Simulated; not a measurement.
Given this structure:

```xyz
2
Lattice="2.9005 0.0000 0.0000 0.0000 2.8290 0.0000 -1.4503 0.0000 2.5119" Properties=species:S:1:pos:R:3 pbc="T T T"
W     2.7005    0.0000    0.2000
C     1.4503    1.4145    0.8373
```

**Before looking at a picture, describe the arrangement of atoms.**

The solid is WC. It is primitive monoclinic, space group Pm (No. 6). The cell has 2 atoms, namely 1 W, 1 C. W is coordinated by eight W and six C (2.83 to 2.90 Å to W, 1.99 to 2.36 Å to C). The C atoms are each bonded to six W in a distorted trigonal prismatic arrangement at 1.99 to 2.36 Å. The bonds build a three-dimensional framework.

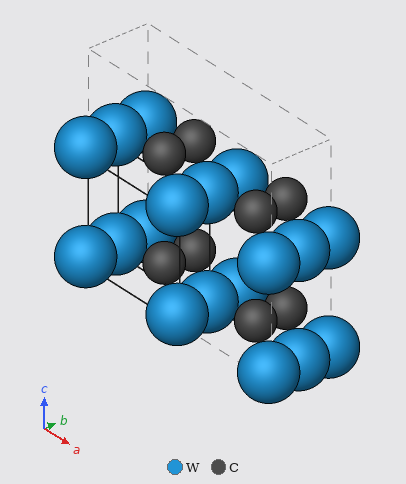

A spheres-only rendering, viewed slightly off an axis. The drawing covers 2×2×2 cells, and the solid lines enclose one conventional unit cell.

Provenance: a measured structure from the Crystallography Open Database. The cell was then strained or its atoms displaced on purpose. A calculation with the program used it as input.

At this level of theory the run's own cell isn't at rest (compressed, at 13 GPa and force components up to 3.8 eV/Å), so its distances can differ from those at equilibrium, the more so the softer the solid.

Time and hardware: the PBEsol single point behind this (2 atoms in its input) took 53 s of wall time on one thread of Arm Neoverse V1, with a peak memory of 0.72 GiB. The command was `dft run input.yaml --threads 1 --pin off --max-ram 2560MiB --backend cpu --events-out ev --progress --plain --runs-dir out`. The host was shared, and the program was a development build.
